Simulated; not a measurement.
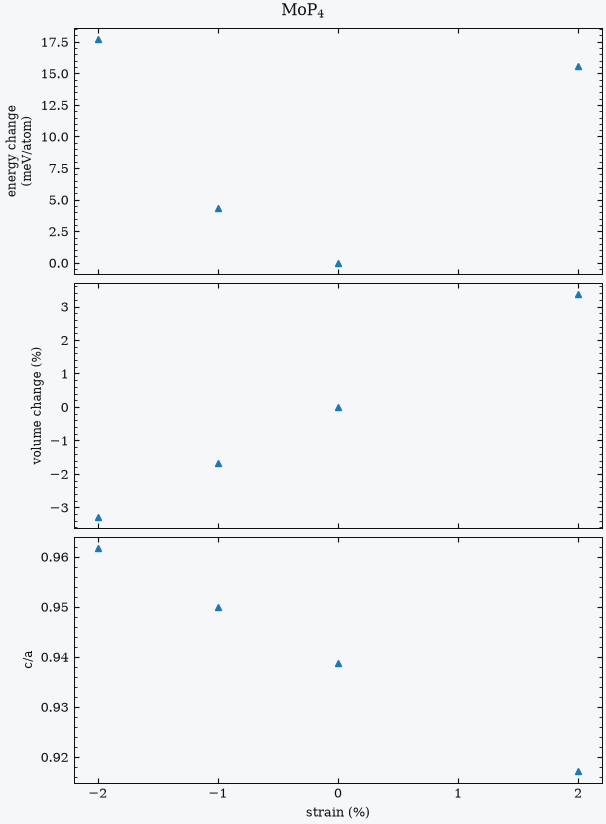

Plotted: energy change, volume change and c/a against strain for MoP₄, space group C2/c (No. 15).

The given structure:
```xyz
10
Lattice="2.6469 -5.5572 0.0048 2.6469 5.5572 0.0048 -2.0342 0.0000 5.4080" Properties=species:S:1:pos:R:3 pbc="T T T"
Mo    2.1383   -4.9131    1.3568
Mo    1.1212    4.9131    4.0608
P     0.0874    1.0628    3.6910
P     2.1551    1.0628    4.4307
P     3.1722   -1.0628    1.7267
P     1.1045   -1.0628    0.9869
P     1.0803    2.4476    1.0305
P     3.1964    2.4476    1.6832
P     2.1793   -2.4476    4.3872
P     0.0632   -2.4476    3.7345
```

Calculation: energy, stress and cell of a relaxed crystal along a series of strains, atoms and what the cell freedom names relaxed within the symmetry; plane waves with PAW datasets, Γ-centred k mesh; energies extrapolated to zero smearing. Level: PBEsol, no spin polarisation.

wave cutoff 420 eV; k mesh 8×8×8; occupations Gaussian; smearing width 0.1 eV; strain kind biaxial in the ab plane; cell freedom length and tilt of c free.

The point at strain 1 % is left out of the plot. What does the calculation give there?

```csv
strain (%),energy change (meV/atom),volume change (%),c/a
1,4.02,1.68,0.9278
```

Wall-clock times with 10 atoms in the input: PBEsol single point, 30 s; PBEsol cell relaxation (4 runs), 2.2 to 2.7 min each. They ran on 2 threads of Arm Neoverse V2. The times give a sense of scale, and aren't a controlled comparison. The hosts were shared with other jobs. The program was a development build.
